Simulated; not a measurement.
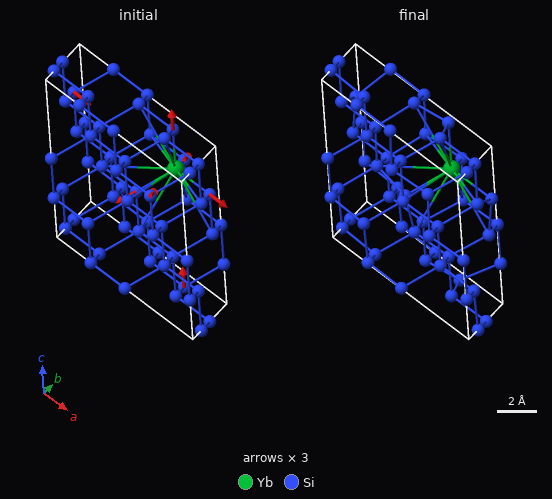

The structure of a defect cell of composition YbSi31 before (left) and after (right) a relaxation, at one scale. The red arrows give the displacements, 3 times their true length.

A ball-and-stick model of the cell of the calculation (origin shifted), seen slightly off an axis.

Theory: DFT PBE+U, scalar-relativistic, plane waves, PAW. Set-up: plane-wave cutoff 420 eV; k-point mesh 2 × 2 × 2; occupations gaussian; smearing width 0.02 eV; mesh shifted by (0.5, 0.5, 0.5); U Yb 6.0 eV; collinear spin; atoms relaxed in a fixed cell; force threshold 0.03 eV/Å; at most 40 steps.

Summarise the run.

Answer. The largest moves, 0.41 Å, are those of Si atoms. Yb stays in place. The cell stays as it was. Near-neighbour distances that change, for instance: Si–Yb 2.369 → 2.782 Å, Si–Yb 3.868 → 3.929 Å, Si–Si 2.369 → 2.318 Å, Si–Si 2.369 → 2.348 Å. Among the angles between lasting bonds that change: Si–Si–Si 109.5° → 99.9°, Yb–Si–Si 109.5° → 100.4°, Si–Si–Si 109.5° → 116.8°. The energy falls by 3.155 eV per cell of the calculation in 3 geometry steps. Largest force component: 2.6 eV/Å at the start, 0.014 eV/Å at the end. Cost: 33 s on 8 threads of Arm Neoverse V1, with other jobs on the host, peak memory 1.7 GiB.
